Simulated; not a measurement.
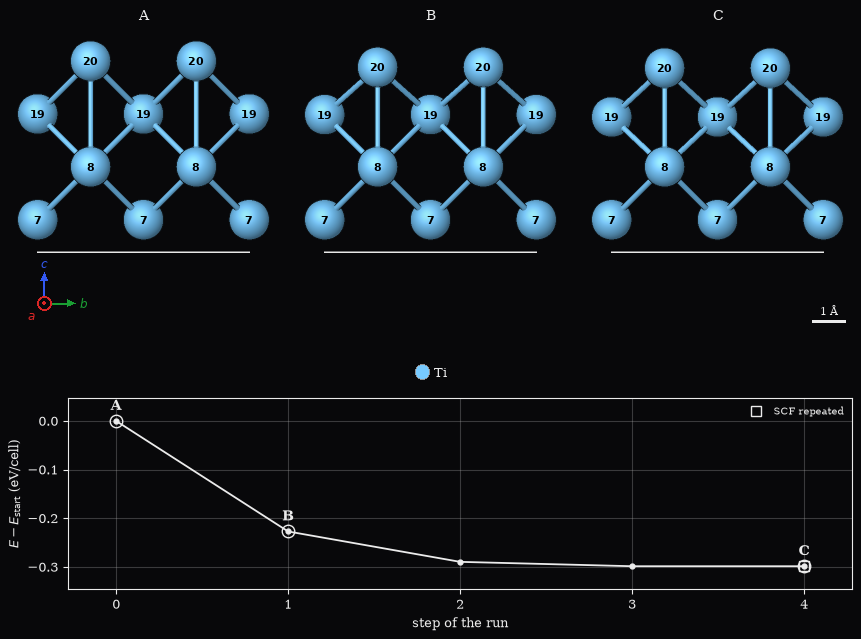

Frames of a constrained relaxation of a slab of composition Ti (cut from the Im-3m phase), marked on the history of the run. Style: ball-and-stick. Shown: the 1 × 2 repeat of the cell, outlined in the plane, without the vacuum (origin shifted), along the a axis.

Case: flat (0 0 1) slab. 12 atoms are held fixed.

Method: DFT PBE, scalar-relativistic, plane waves, PAW. Set-up: plane-wave cutoff 420 eV; k-point mesh 2 × 10 × 1; occupations gaussian; smearing width 0.1 eV; no spin polarisation; dipole correction; atoms relaxed in a fixed cell; force threshold 0.02 eV/Å; at most 45 steps.

Describe the path.

Answer. Over 3 accepted moves (4 points after the start) the energy falls by 0.299 eV per cell of the calculation. Largest force component left free by the constraints: 0.59 eV/Å at the start, 0.0094 eV/Å at the end. 1 step only repeated the SCF at the same geometry. The largest moves, 0.22 Å, are those of Ti atoms. The cell stays as it was. Near-neighbour distances that change, for instance: Ti–Ti 3.256 → 3.039 Å, Ti–Ti 3.256 → 3.163 Å, Ti–Ti 2.819 → 2.750 Å. Bond angles that change, for instance: Ti–Ti–Ti 109.5° → 113.7°, Ti–Ti–Ti 70.5° → 72.6°. From step 0 to 1: Ti atoms move most (0.19 Å), energy −0.227 eV per cell of the calculation. From step 1 to 4: Ti atoms move most (0.07 Å), energy −71.4 meV per cell of the calculation.

Timing: a run of the PBE relaxation behind this (24 atoms in its input) needed 4.3 min of wall time on 4 threads of Intel Xeon 6975P-C (Granite Rapids), with a peak memory of 4.5 GiB. The command was `dft run input.yaml --threads 4 --pin off --max-ram 9216MiB --backend cpu --events-out ev --progress --plain --runs-dir out`. The host was shared with other jobs. The program was a development build.
